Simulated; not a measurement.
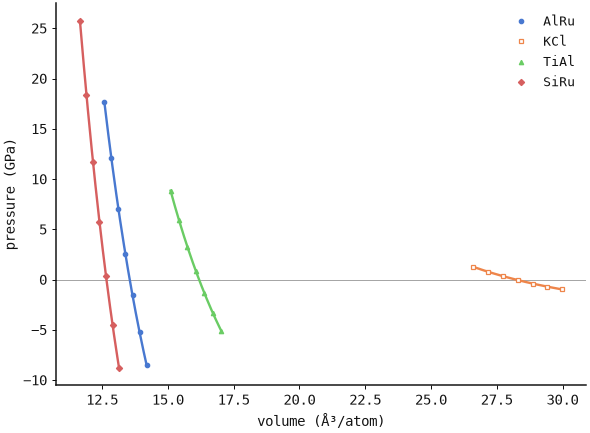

Calculation: all-electron LAPW DFT, no spin polarisation; energies at scaled volumes of the given cell, shape and fractions fixed, counted from the fit's minimum, third-order Birch-Murnaghan fit. Level: PBE.

- occupations: Fermi–Dirac
- smearing width: 0.05 eV
- potentials: all electron LAPW, scalar relativistic

Pressure against volume, with one curve for each compound, for AlRu, KCl, SiRu and TiAl (all in space group Pm-3m (No. 221)).

Settings that differ: AlRu: k mesh 9×9×9; KCl: k mesh 7×7×7; TiAl: k mesh 8×8×8; SiRu: k mesh 9×9×9.

The fitted equilibrium volumes, smallest first, are SiRu 12.664, AlRu 13.547, TiAl 16.183, KCl 28.213 Å³/atom. The fitted bulk moduli, smallest first, are KCl 18.7, TiAl 111.3, AlRu 203.5, SiRu 258.6 GPa. For AlRu, the pressure falls from 17.66 GPa at volume 12.58 Å³/atom to −8.51 GPa at 14.19 Å³/atom, and changes sign near 13.55 Å³/atom. For KCl, the pressure falls from 1.27 GPa at volume 26.60 Å³/atom to −0.99 GPa at 29.99 Å³/atom, and changes sign near 28.22 Å³/atom. For TiAl, the pressure falls from 8.84 GPa at volume 15.10 Å³/atom to −5.11 GPa at 17.03 Å³/atom, and changes sign near 16.19 Å³/atom.

Time and hardware: 4 timed runs behind this (PBE equation of state; inputs of 2 atoms) took 21 to 52 s of wall time each, on one thread of Arm Neoverse V1 or Intel Xeon Platinum 8488C (Sapphire Rapids). The hosts were shared, and the program was a development build.
